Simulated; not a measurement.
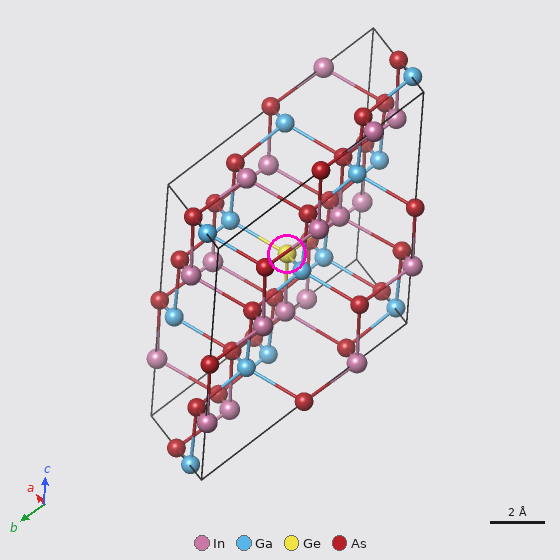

We look at a ball-and-stick model of the crystal from a general direction. Thin lines show the supercell, with boundary atoms drawn in all their periodic places. The host is InGaAs$_{2}$, in a cell of 32 sites, and the cell is neutral. A ring marks the defect's site.

> Where does the cell differ from the host, and how?

Germanium on an arsenic site (a substitutional impurity). It is bonded to two In and two Ga in a tetrahedral arrangement (about 2.6 Å to In, 2.5 Å to Ga).

The atoms were relaxed in the host's cell with DFT PBE, scalar-relativistic, plane waves, PAW.

Cost: the PBE relaxation behind this took 3.1 min (wall time) on 4 threads of Intel Xeon 6975P-C (Granite Rapids). Shared machine; development build.
